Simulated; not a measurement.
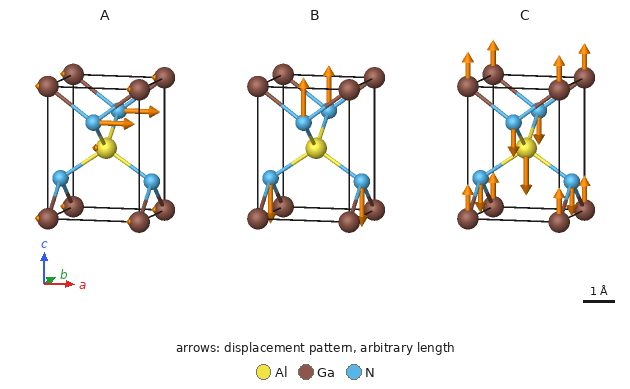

Modes of solid AlGaN2, space group P-4m2 (No. 115), at the zone centre (one member of each degenerate set). The orange arrows are the displacements of the atoms (eigenvector over the root of the mass), of arbitrary overall length and sign. A ball-and-stick model of the cell of the calculation, seen slightly off an axis.

Level of theory: DFT r2SCAN, scalar-relativistic, plane waves, PAW.

Frequencies are those without the non-analytic (LO–TO) term.

Question: Give the symmetry species and the selection rules of each.

Answer: A is E, infrared- and Raman-active by symmetry (583 cm⁻¹). B is A₁, Raman-active by symmetry (709 cm⁻¹). C is B₂, infrared- and Raman-active by symmetry (446 cm⁻¹).

Timing: the r2SCAN phonon run behind this needed 73 s of wall time on 2 threads of Intel Xeon Platinum 8259CL (Skylake/Cascade Lake), with a peak memory of 0.88 GiB. The host was shared, and the program was a development build.
